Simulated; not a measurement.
# Geometry relaxation of MgO (part 2 of 2)

Continued. System: MgO (I4/mmm, 4 atoms in the cell). Method: DFT, revPBE, plane waves, PAW; cutoff 500 eV, 8×8×6 k-mesh, Gaussian smearing of 0.02 eV. The structure derives from a Materials Project entry. The run did not end well.

Geometry of the input (Å; fractional positions):
```
2.0864  2.0864  0.0000
-2.0864  2.0864  0.0000
0.0000  0.0000  4.3305
Mg 0.0000  0.0000  0.0000
Mg 0.5000  0.5000  0.5000
O  0.5000  0.5000  0.0000
O  0.0000  0.0000  0.5000
```

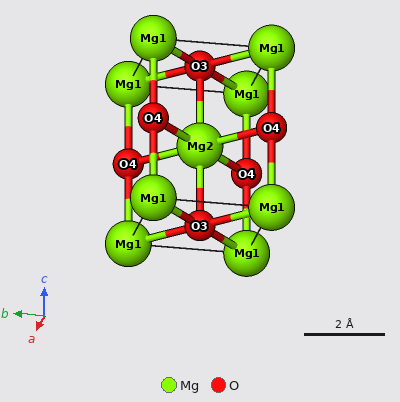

Fig. 1: The geometry at step 3 of the log (ball-and-stick view of the cell of the calculation, seen at an oblique angle; atoms are numbered from 1 in the order of the input).

Output, continued
```
relax step   5: F+E_penalty+E_count = -4994.70095098 eV  Δ(F+E_penalty+E_count) = -5.042e-8 eV  max|allowed force component| = 1.269e-4 eV/Å  Δτ_max = 0.0000 Å  P = -0.614 GPa  Ω = 39.637 Å³  energy of the carried Pulay correction = -1.938e-4 eV  fix = [c, alpha, beta, gamma]  reactions: c -1.842 GPa; alpha -0.000, beta +0.000, gamma -0.000 GPa/rad  (8 SCF iters, accepted)
iter 1 solved again at ethr=2.57e-12 eV; its pass at ethr=3.10e-3 eV (dr2=8.21e-10 eV) is discarded
SCF iter   1: F=—  HF=-4994.700951 eV  |F-HF|=—  |Δ(HF+E_count)|=         —  Δρ=2.22e-6  dr2=1.41e-9  ethr=2.57e-12  ⟨swp⟩=2.1  Hψ=20278  notcnv=0
SCF iter   2: F=—  HF=-4994.700951 eV  |F-HF|=—  |Δ(HF+E_count)|=  3.47e-10  Δρ=9.78e-7  dr2=2.11e-10  ethr=2.57e-12  ⟨swp⟩=2.0  Hψ=6468  notcnv=0
iter 3 did not close the SCF: its close was put off for the readings that it lacked (scf_convergence_deferred on its scf_iter line)
SCF iter   3: F=-4994.700951 eV  HF=-4994.700951 eV  |F-HF|=2.73e-12  |Δ(HF+E_count)|=  1.82e-12  Δρ=1.27e-7  dr2=1.63e-12  ethr=1.00e-12  ⟨swp⟩=2.4  Hψ=6190  notcnv=0
iter 4 did not close the SCF: its close was put off for the readings that it lacked (scf_convergence_deferred on its scf_iter line)
SCF iter   4: F=-4994.700951 eV  HF=-4994.700951 eV  |F-HF|=9.09e-13  |Δ(HF+E_count)|=  2.73e-12  Δρ=2.62e-8  dr2=1.50e-13  ethr=1.00e-12  ⟨swp⟩=1.0  Hψ=3920  notcnv=0
iter 5 did not close the SCF: its close was put off for the readings that it lacked (scf_convergence_deferred on its scf_iter line)
SCF iter   5: F=-4994.700951 eV  HF=-4994.700951 eV  |F-HF|=9.09e-13  |Δ(HF+E_count)|=    0.00e0  Δρ=5.26e-9  dr2=2.19e-14  ethr=1.00e-12  ⟨swp⟩=1.0  Hψ=3920  notcnv=0
iter 6 did not close the SCF: its close was put off for the readings that it lacked (scf_convergence_deferred on its scf_iter line)
SCF iter   6: F=-4994.700951 eV  HF=-4994.700951 eV  |F-HF|=9.09e-13  |Δ(HF+E_count)|=    0.00e0  Δρ=7.32e-10  dr2=7.17e-17  ethr=1.00e-12  ⟨swp⟩=1.0  Hψ=3920  notcnv=0
SCF iter   7: F=-4994.700951 eV  HF=-4994.700951 eV  |F-HF|=1.82e-12  |Δ(HF+E_count)|=  9.09e-13  Δρ=1.75e-10  dr2=8.46e-18  ethr=1.00e-12  ⟨swp⟩=2.0  Hψ=9863  notcnv=0
SCF 6 converged in 7 iterations: F = -4994.700951 eV  dr2 = 8.46e-18
relax step   6: F+E_penalty+E_count = -4994.70095099 eV  Δ(F+E_penalty+E_count) = -8.975e-9 eV  max|allowed force component| = 4.759e-5 eV/Å  Δτ_max = 0.0000 Å  P = -0.614 GPa  Ω = 39.637 Å³  energy of the carried Pulay correction = -1.938e-4 eV  fix = [c, alpha, beta, gamma]  reactions: c -1.842 GPa; alpha +0.000, beta +0.000, gamma -0.000 GPa/rad  (7 SCF iters, accepted)
iter 1 solved again at ethr=1.00e-12 eV; its pass at ethr=3.10e-3 eV (dr2=2.09e-10 eV) is discarded
SCF iter   1: F=—  HF=-4994.700951 eV  |F-HF|=—  |Δ(HF+E_count)|=         —  Δρ=1.08e-6  dr2=3.42e-10  ethr=1.00e-12  ⟨swp⟩=2.0  Hψ=20204  notcnv=0
```

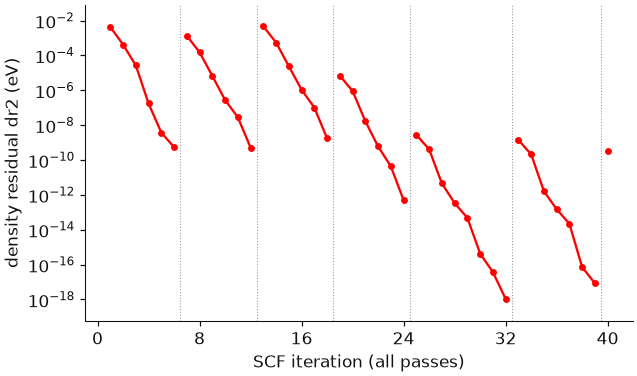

Fig. 2: Convergence of the self-consistent field: density residual dr2 against the SCF iteration. Dotted lines part the SCF passes that the log prints in full.

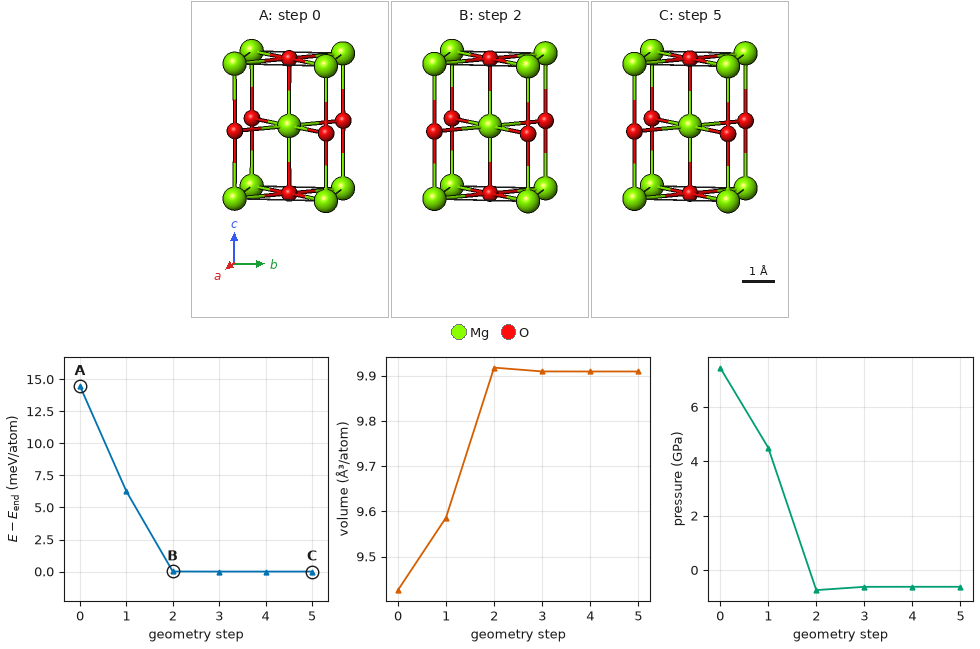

Fig. 3: Frames of the relaxation (ball-and-stick view of the cell of the calculation, seen slightly off an axis) above the curves, on which the letters mark them (the first geometry is step 0 here and step 1 in the log).

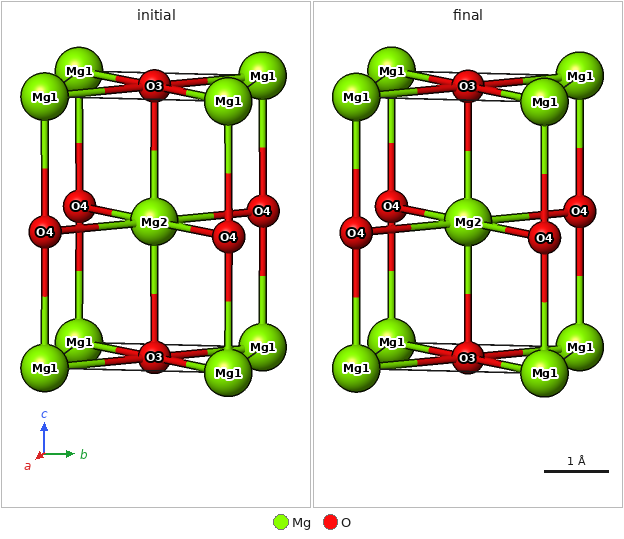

Fig. 4: Before (left) and after (right) the relaxation, at one scale (ball-and-stick view of the cell of the calculation, seen slightly off an axis). The run was cut off at its time limit before the relaxation converged, so the last structure is only a point on the way. The energy falls by 14.5 meV per atom in 5 geometry steps. The largest force component goes from 0.15 to under 0.0001 eV/Å. Pressure: 7.45 GPa at the start and −0.61 GPa at the end. The largest move relative to the cell is that of Mg1, 0.015 Å. By element the largest moves are Mg 0.015 Å, O 0.007 Å. The volume changes by +5.1 %, with a = b 2.951 → 3.025 Å (+2.5 %), c stays at 4.331 Å. Among the contacts that change: Mg1–O3 2.068 → 2.139 Å, Mg1–O4 2.175 → 2.165 Å. The space group (tolerance 0.01 Å) goes from P1 (No. 1) to I4/mmm (No. 139). (Atoms are counted from 1 in the order of the input.)

```
Step cancelled. What follows is not a result of the run: it is the report of the last solve that finished, which converged after 7 SCF iterations.
Free energy (F): -4994.700951 eV
Harris-Foulkes:  -4994.700951 eV  (|F-HF|=1.82e-12)
Internal energy: -4994.700951 eV  (E = F + TS)
E sigma→0 (E₀):  -4994.700951 eV
Fermi energy:    9.697784 eV
--- Per-component energies (eV) ---
  E_band       = -606.072856
  E_kinetic    = 508.617969
  E_local      = -3279.614169  (includes V_loc(G=0)·N_el)
  E_nonlocal   = 284.441961
  E_hartree    = 1136.413620
  E_xc         = -210.129530
  E_vxc        = -268.607608  (∫ρ·V_xc dr)
  E_paw        = -906.016476  (= ΣΔE_a)
  E_vpaw       = -123.741097  (= ΣTr[D̂ρ^β])
  E_aug_tail   = 0.002847  (compensation charges beyond the density's cutoff)
  E_ewald      = -2528.349500
  E_core_change = -0.067674  (= ΣΔE_core)
  E_smearing   = -0.000000  (= −TS)
  E_closure    = 0.000000  (closes the sum)
  Σ components = -4994.700951   (vs F -4994.700951, Δ=0.00e0)
--- Forces (eV/Å), atoms counted from 1 ---
  atom   1  Mg     0.00001445    -0.00005876     0.00068068
  atom   2  Mg     0.00000283    -0.00001746     0.00066840
  atom   3  O     -0.00001289     0.00002248     0.00059268
  atom   4  O     -0.00000293    -0.00000945     0.00061931
  max |Σ_I F_I| component: 2.56e-3 eV/Å
--- Stress (GPa, compression-positive) ---
       -0.015112       0.000305      -0.000000
        0.000305      -0.015096      -0.000000
       -0.000000      -0.000000      -1.857789
  P = ⅓ Tr σ = -0.6293 GPa (-6.293 kbar)
--- Band table (eV; the first three rows and the last of 196) ---
  k-point 0: bands = ["-65.1105", "-65.1024", "-31.7599", "-31.7178", "-31.7178", "-31.7036", "-31.6961", "-31.6961", "-9.4694", "-8.1349", "3.7269", "6.3277", "6.3277", "7.5394", "7.5394", "7.5662", "11.8293", "16.7842", "17.0896", "20.0333"]
  k-point 1: bands = ["-65.1100", "-65.1030", "-31.7565", "-31.7163", "-31.7163", "-31.7077", "-31.6975", "-31.6975", "-9.3819", "-8.2254", "3.8731", "6.3973", "6.3973", "7.0544", "7.4440", "7.4440", "12.4318", "16.9834", "17.0000", "20.1242"]
  k-point 2: bands = ["-65.1085", "-65.1044", "-31.7469", "-31.7188", "-31.7123", "-31.7123", "-31.7015", "-31.7015", "-9.1411", "-8.4726", "4.3197", "6.0432", "6.5946", "6.5946", "7.1958", "7.1959", "13.7168", "16.3412", "17.6452", "20.1692"]
  k-point 195: bands = ["-65.1020", "-65.1020", "-31.7366", "-31.7366", "-31.7366", "-31.7366", "-31.7269", "-31.7269", "-8.0569", "-8.0569", "4.8006", "4.8006", "4.8006", "4.8006", "5.9459", "5.9459", "18.8933", "18.8933", "18.8933", "18.8933"]
End of that report.
Error: SIGTERM received: cancelled by the caller after 1 completed SCF iterations
```

Trajectory as extended XYZ (Å, eV, eV/Å), 6 frames, from step=1 to step=6
```
4
Lattice="2.0864 2.0864 0.0000 -2.0864 2.0864 0.0000 0.0000 0.0000 4.3305" Properties=species:S:1:pos:R:3:forces:R:3 step=1 energy=-4994.64308 pressure_GPa=7.45
Mg    0.0009   -0.0097   -0.0021   -0.0268   0.1482   0.0540
Mg    0.0019    2.0953    2.1695   -0.0120  -0.0436  -0.0231
O    -0.0043    2.0947    0.0036    0.0484  -0.1024   0.0089
O     0.0012    0.0066    2.1727   -0.0096  -0.0022  -0.0378
4
Lattice="2.1041 2.1041 0.0000 -2.1041 2.1041 0.0000 0.0000 0.0000 4.3305" Properties=species:S:1:pos:R:3:forces:R:3 step=2 energy=-4994.67592 pressure_GPa=4.51
Mg    0.0023   -0.0048   -0.0006   -0.0275   0.0983   0.0372
Mg    0.0001    2.1092    2.1687   -0.0023  -0.0184  -0.0096
O    -0.0021    2.1147    0.0035    0.0265  -0.0959   0.0087
O    -0.0006    0.0033    2.1721    0.0032   0.0159  -0.0342
4
Lattice="2.1402 2.1402 0.0000 -2.1402 2.1402 0.0000 0.0000 0.0000 4.3305" Properties=species:S:1:pos:R:3:forces:R:3 step=3 energy=-4994.70092 pressure_GPa=-0.74
Mg    0.0002    0.0028    0.0031   -0.0026   0.0074   0.0024
Mg    0.0000    2.1436    2.1683   -0.0006   0.0013   0.0027
O    -0.0003    2.1445    0.0035    0.0024  -0.0071  -0.0010
O    -0.0002    0.0038    2.1688    0.0008  -0.0016  -0.0016
4
Lattice="2.1393 2.1393 0.0000 -2.1393 2.1393 0.0000 0.0000 0.0000 4.3305" Properties=species:S:1:pos:R:3:forces:R:3 step=4 energy=-4994.70095 pressure_GPa=-0.62
Mg   -0.0001    0.0036    0.0033    0.0000   0.0000   0.0008
Mg   -0.0001    2.1428    2.1686   -0.0001   0.0001   0.0008
O    -0.0001    2.1429    0.0033    0.0000  -0.0001   0.0004
O    -0.0001    0.0036    2.1686    0.0000  -0.0001   0.0005
4
Lattice="2.1393 2.1393 0.0000 -2.1393 2.1393 0.0000 0.0000 0.0000 4.3305" Properties=species:S:1:pos:R:3:forces:R:3 step=5 energy=-4994.70095 pressure_GPa=-0.61
Mg   -0.0001    0.0036    0.0033    0.0000  -0.0001   0.0007
Mg   -0.0001    2.1428    2.1686    0.0000   0.0000   0.0008
O    -0.0001    2.1428    0.0033    0.0000   0.0000   0.0005
O    -0.0001    0.0036    2.1686    0.0000  -0.0001   0.0005
4
Lattice="2.1393 2.1393 0.0000 -2.1393 2.1393 0.0000 0.0000 0.0000 4.3305" Properties=species:S:1:pos:R:3:forces:R:3 step=6 energy=-4994.70095 pressure_GPa=-0.61
Mg   -0.0001    0.0036    0.0033    0.0000  -0.0001   0.0007
Mg   -0.0001    2.1428    2.1686    0.0000   0.0000   0.0007
O    -0.0001    2.1428    0.0033    0.0000   0.0000   0.0006
O    -0.0001    0.0036    2.1686    0.0000   0.0000   0.0006
```

What the run reported

```json
{"quantity": "outcome", "value": "stopped at the time limit"}
{"quantity": "space group (tolerance 0.01 Å)", "value": "I4/mmm (139)"}
{"quantity": "final cell", "value": "a = 3.025 Å, b = 3.025 Å, c = 4.331 Å, α = 90.00°, β = 90.00°, γ = 90.00°"}
{"quantity": "wall time", "value": "54 s"}
{"quantity": "peak memory", "value": "0.52 GiB"}
```

Diagnosis

Settings noted for this run: crystal.symmetry set to {"detect": false}; basis.xc_grid set to 1; hamiltonian.xc set to revpbe (from r2scan). The run was cut off by its time limit, so the output is incomplete.

Hardware: one thread of Intel Xeon Platinum 8488C (Sapphire Rapids). The host was shared with other jobs. The program was a development build.
